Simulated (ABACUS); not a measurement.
# NbC: 7 runs along one coordinate

System: NbC (Fm-3m, 2 atoms in the cell).
Method: Kohn-Sham DFT of a periodic cell, PBE, PseudoDojo NC SR 0.4.1 PBE standard, no spin polarisation (ABACUS 3.10.1).

The 7 runs differ only in the geometry, by an even scaling of the cell at fixed fractional positions. The structure derives from an entry of the Crystallography Open Database.

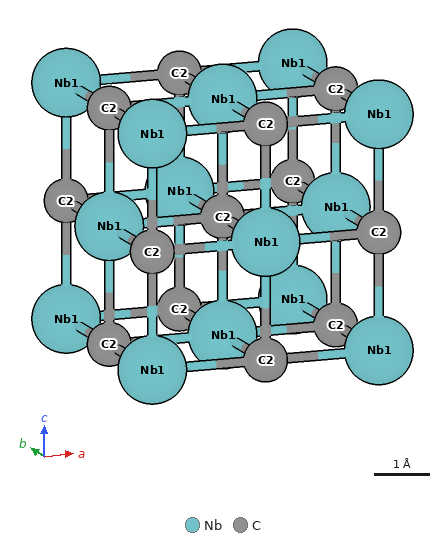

Figure 1. The structure of run 4 (ball-and-stick view of the cell 4 times as large as that of the calculation, set on its symmetry axes, seen slightly off an axis; atoms are numbered from 1 in the order of the input).

**Input of run 4**
```
INPUT_PARAMETERS
suffix              NbC
calculation         scf
basis_type          lcao
pseudo_dir          ./
orbital_dir         ./
symmetry            1
dft_functional      pbe
ecutwfc             100
pseudo_rcut         10
nspin               1
nbands              13
ks_solver           genelpa
smearing_method     fd
smearing_sigma      0.00367493
scf_thr             1e-07
scf_nmax            100
mixing_type         broyden
mixing_beta         0.7
cal_force           1
cal_stress          1
out_mul             1
```

**File STRU of run 4**
```
ATOMIC_SPECIES
Nb 92.9064 Nb.upf
C 12.0110 C.upf

NUMERICAL_ORBITAL
Nb_confined-atom_7au_3s2p2d1f.orb
C_confined-atom_6au_2s2p1d.orb

LATTICE_CONSTANT
1.8897261246

LATTICE_VECTORS
0.0000000000 2.2345500000 2.2345500000
2.2345500000 0.0000000000 2.2345500000
2.2345500000 2.2345500000 0.0000000000

ATOMIC_POSITIONS
Direct

Nb
0.0
1
0.0000000000 0.0000000000 0.0000000000 1 1 1

C
0.0
1
0.5000000000 0.5000000000 0.5000000000 1 1 1
```

**File KPT of run 4**
```
K_POINTS
0
Gamma
10 10 10 0 0 0
```

Command:
```bash
OMP_NUM_THREADS=1 mpirun -np 4 abacus > log
```

Lattice vectors (Å) and fractional positions of run 4:
```
   0.000000    2.234550    2.234550
   2.234550    0.000000    2.234550
   2.234550    2.234550    0.000000
Nb  0.000000  0.000000  0.000000
C   0.500000  0.500000  0.500000
```

Run 5 differs from it as follows:
```diff
-0.0000000000 2.2345500000 2.2345500000
-2.2345500000 0.0000000000 2.2345500000
-2.2345500000 2.2345500000 0.0000000000
+0.0000000000 2.2493487756 2.2493487756
+2.2493487756 0.0000000000 2.2493487756
+2.2493487756 2.2493487756 0.0000000000
```

**Results, with one run withheld**

| run | volume per atom (Å³) | free energy per atom, from the lowest run given (meV) | pressure (GPa) |
| --- | --- | --- | --- |
| 1 | 10.488 | 62.24 | 26.73 |
| 2 | 10.711 | 30.91 | 18.44 |
| 3 | 10.934 | 10.52 | 10.98 |
| 4 | 11.158 | 0.00 | 4.23 |
| 5 | 11.381 | ? | ? |
| 6 | 11.604 | 4.75 | −7.26 |
| 7 | 11.827 | 18.38 | −12.18 |

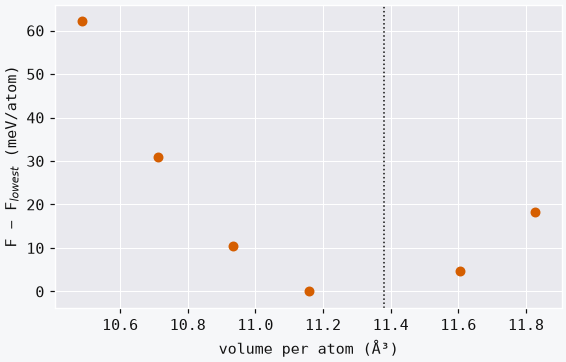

Figure 2. Free energy per atom of the runs given; the dotted line marks run 5.

Estimate the energy of run 5 from the others.

A cubic polynomial in V^(−2/3) (the Birch–Murnaghan form), fitted to the 6 runs given, misses them by at most 0.02 meV per atom. With x = V^(−2/3) − 0.20092 Å⁻², it reads F = 1.6819 + 3004.2 x + 6.0969e+05 x² + 3.9e+05 x³ (meV per atom). At run 5 it gives −1.63 meV per atom, and the run itself gives −1.63. The slope of the fit gives a pressure −dF/dV of −1.82 GPa there, and the run prints −1.80 GPa. The fit has its minimum at 11.312 Å³ per atom, where V d²F/dV² gives 301 GPa: the bulk modulus at this level, since symmetry fixes the shape and the positions.

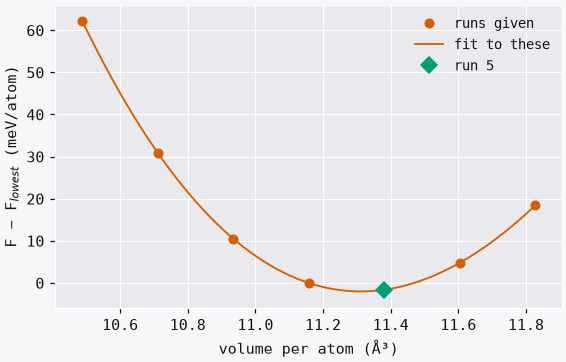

Figure 3. The fit and the withheld run.

**Some lines of the output (run 5)**
```
[...]
 E_Fermi        1.3366000587         18.1853767454
 E_Fermi        1.3706730659         18.6489637915
 E_Fermi        1.3639448532         18.5574217616
 E_Fermi        1.3569361000         18.4620627822
 E_Fermi        1.3596140102         18.4984976188
 E_Fermi        1.3596712475         18.4992763731
 E_Fermi        1.3597156688         18.4998807556
 E_Fermi        1.3597140266         18.4998584126
 E_KS(sigma->0) -136.6909865953      -1859.7762829379
 E_Fermi        1.3597139240         18.4998570160
 final etot is -1859.7777806 eV
 EFERMI = 18.499857016 eV
 TOTAL-PRESSURE: -18.032076 KBAR
 !FINAL_ETOT_IS -1859.7777805753853499 eV
```

Notes: Points of doubt noted for this run: home made orbitals.

Wall times with 2 atoms in the input: PBE single point, 5.5 s; PBE equation of state (6 runs), 5.1 to 5.9 s each. They ran on 4 MPI ranks of AMD EPYC 7B13 (Zen 3). This isn't a like-for-like benchmark. The hosts were shared, so the times are rough.
